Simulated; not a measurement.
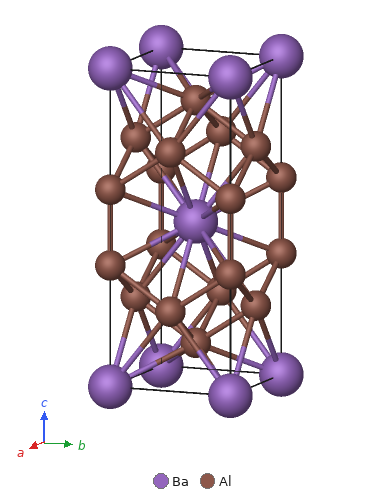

Figure: ball-and-stick view slightly off an axis. The frame is the conventional unit cell; atoms at its boundary are shown with their periodic copies.

BaAl4, space group I4/mmm (No. 139), a = 4.569 Å, b = 4.569 Å, c = 11.330 Å, α = 90.00°, β = 90.00°, γ = 90.00°. Its origin is a structure listed in the Materials Project. Earlier steps of the study may have refined or changed the cell and positions. It was the input of a calculation with the program.

This one geometry was computed with an electronic-structure code (DFT, plane waves, PAW) at four levels of theory: PBE, PBE with spin-orbit coupling, LDA and r2SCAN.

**Which level gives the highest pressure at this volume, and what does that say about its equilibrium volume?**

Highest: PBE (0.0 GPa), PBE with spin-orbit coupling (0.0 GPa) and r2SCAN (-0.1 GPa), which points to the largest equilibrium volume. Lowest, with the smallest volume: LDA (-3.0 GPa). Levels within 0.5 GPa of each other can't be told apart.

**How does the band gap change with the level of theory?**

All levels give a metal.

**Collect the results in a table.**

| level | cutoff (eV) | k-mesh of the run's cell | gap (eV) | pressure (GPa) |
| --- | --- | --- | --- | --- |
| PBE | 420 | 12×12×12 | metal | 0.0 |
| PBE with spin-orbit coupling | 420 | 12×12×12 | metal | 0.0 |
| LDA | 420 | 12×12×12 | metal | -3.0 |
| r2SCAN | 500 | 12×12×12 | metal | -0.1 |

Gaps are taken on the k-mesh, the band path or extra points of each run.

Wall times with 5 atoms in the input: LDA single point, 59 s on 2 threads; r2SCAN single point, 1.7 min on 2 threads; PBE single point with spin-orbit coupling, 1.8 min on 2 threads; PBE single point, 2.9 min on one thread. They ran on AMD EPYC 7R43 (Zen 3) or Arm Neoverse V2. The times give a sense of scale, and aren't a controlled comparison. The hosts were shared, and the program was a development build.
